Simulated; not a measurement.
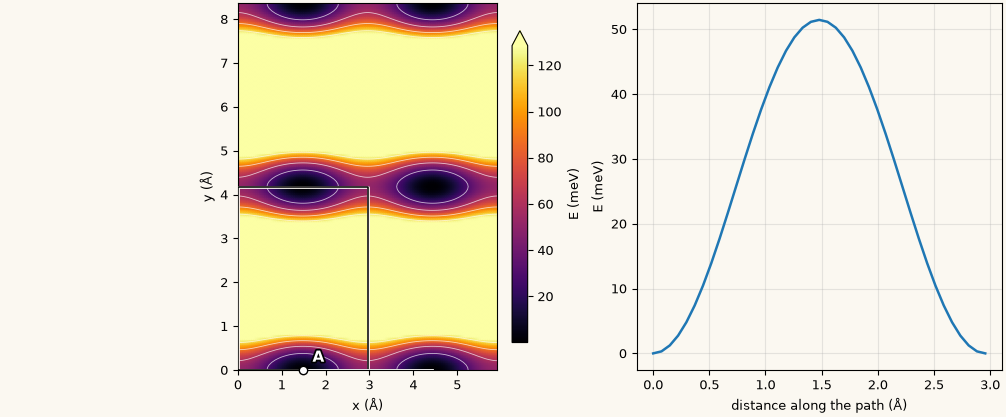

Cu on a Ta(110) slab cut from the Fm-3m phase, its upper half relaxed before the scan (16 atoms of substrate and one adsorbate in a 2 × 2 cell). 
- Cu is moved over the surface cell at a fixed height above a rigid substrate; the origin of the map has the adsorbate above Ta13; the height is held at 3.10 Å.
- Places are given modulo a cell vector. The map is drawn in real space over the plane of the surface.
- The grid has 6 × 10 points; 24 points were computed and 36 follow by symmetry.
- Places are given in fractions of the 1 × 1 surface cell.
- Energies: meV, counted from the lowest grid point.
- The runs have no spin polarisation, so an open-shell adsorbate far from the surface lies too high. At a fixed height the lowest place need not be the adsorption site.
- Method: DFT PBE+D3(BJ), scalar-relativistic, plane waves, PAW. Settings: cutoff 420 eV, k-mesh 5×4×1, gaussian smearing 0.1 eV, no spin polarisation.

In the figure: a smooth colour map with a few white contour lines, a line along the lowest path, the outline of one cell of the 2 × 2 shown, one colour for all values above the top of the scale, the energy along the path at the right, the start A. Between grid points the surface is interpolated.

Describe the path and its barrier.

Answer. The easiest path leads from the well at a bridge site between two Ta atoms, (3/6, 0/10) of the cell vectors to its copy one period on. Its highest point lies about 51 meV above the bottom of the first well on the interpolated surface, at the top site over a surface Ta atom, (0/6, 0/10) of the cell vectors. This is the barrier on the constrained surface; relaxing the other coordinates would change it.

PAW datasets: the set soft_1.

Run time: the run behind this (17 atoms in its input) took 30 min of wall time on 4 threads of Intel Xeon 6975P-C (Granite Rapids). Launch command: `dft run input.yaml --threads 4 --pin off --max-ram 12288MiB --backend cpu --events-out ev --progress --plain --runs-dir out`. The host was shared, and the program was a development build.
